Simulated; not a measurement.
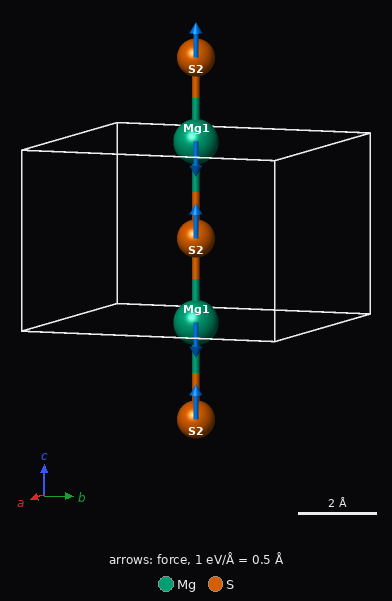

Starting geometry of a wire of composition MgS with the computed forces as blue arrows. The picture is a ball-and-stick view of the cell of the calculation, with the vacuum cut short, seen slightly off an axis.

Case: dimerised chain of atoms.

These are results of DFT PBE, scalar-relativistic, plane waves, PAW, not measurements.

Input file:
```yaml
crystal:
  lattice:
    - [9.0, 0.0, 0.0]
    - [0.0, 9.3, 0.0]
    - [0.0, 0.0, 4.7067437842]
  atoms:
    - { symbol: Mg, position: [0.5, 0.5, 0.0], spin: 0.5 }
    - { symbol: S, position: [0.5, 0.5, 0.465], spin: 0.5 }
basis:
  ecutwfc: 420
kpoints:
  mp_grid: { grid: [1, 1, 14] }
hamiltonian:
  xc: pbe
scf:
  occupations: { method: gaussian, width: 0.05 }
output:
  forces: true
  stress: true
  eigenvalues: true
  populations: true
  write_density: true
  write_potential: true
  elf: true
  volumetric_format: npy
magnetization:
  spin_polarized: true
relax:
  adjacent_minimum: "off"
  f_tol: 0.01
  max_steps: 45
  cell: { fix: [a, b, alpha, beta, gamma], stress_tol: 0.03 }
```

Run as
```bash
dft run input.yaml --threads 2 --pin off --max-ram 5120MiB --backend cpu --events-out ev --progress --plain --runs-dir out
```

**Is this structure relaxed? If not, where do the atoms go?**

It isn't relaxed: the largest force vector, on S atoms, is 1.84 eV/Å. The atoms end up moving mostly along the starting forces (cosine between the two patterns 1.00). The energy falls by 0.304 eV per cell of the calculation in 3 accepted moves (4 points after the start). Largest force component: 1.8 eV/Å at the start, 0.0014 eV/Å at the end. At 1 point the geometry stayed and the basis and grid were re-selected for the new cell (energy shift of 0.1 meV per cell of the calculation at most each time). The largest moves relative to the layer's centre, 0.078 Å, are those of Mg1 and S2. Largest moves by element: Mg 0.078 Å, S 0.078 Å. Along the periodic axis the drawn cell goes c 4.707 → 4.456 Å (−5.3 %). Near-neighbour distances that change, for instance: Mg1–S2 2.518 → 2.228 Å, Mg1–S2 (another image) 2.189 → 2.228 Å. The program noted that the starting moments weren't kept. The run took 13 s on 2 threads of AMD EPYC 9R45 96-Core Processor (Zen 5) (shared host), peak memory 0.64 GiB.
